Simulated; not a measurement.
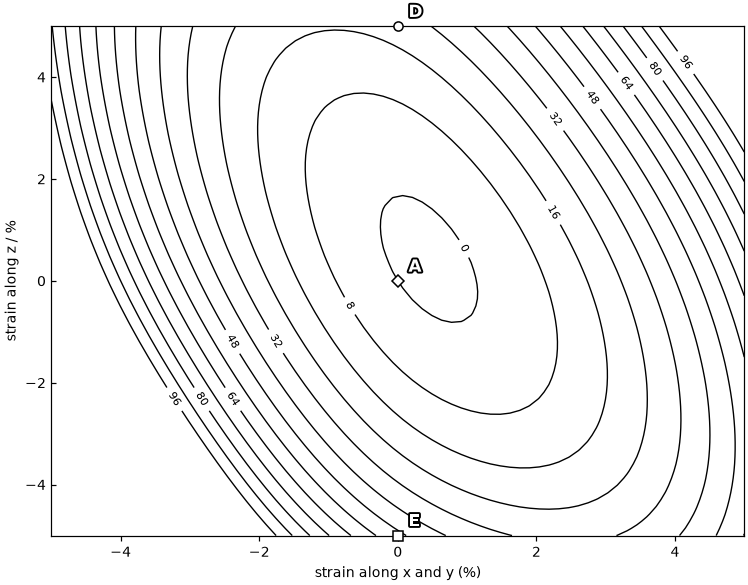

AlRu (Pm-3m, No. 221; 2 atoms in the cell). The cell is strained homogeneously, by one strain along x and y and another along z, with fractional coordinates fixed (x, y and z along the cube axes). The first coordinate is: strain along x and y; the second: strain along z. Grid: 5 × 5 points. All energies are given in meV/atom relative to the lowest grid point. The reference cell is the one listed in the database, not relaxed at this level. Theory: DFT PBE, scalar-relativistic, plane waves, PAW. Settings: cutoff 420 eV, k-mesh 16×16×16, gaussian smearing 0.15 eV, no spin polarisation.

In the figure: contour lines labelled in meV/atom (none above 96), lettered points. Between grid points the surface is interpolated.

Is A the lowest point of the computed grid?

Yes. A, at strain along x and y = 0.0 %, strain along z = 0.0 %, has the lowest energy of the grid.

Rank the lettered points by energy, lowest first.

A (0 meV/atom), D (20 meV/atom), E (50 meV/atom).
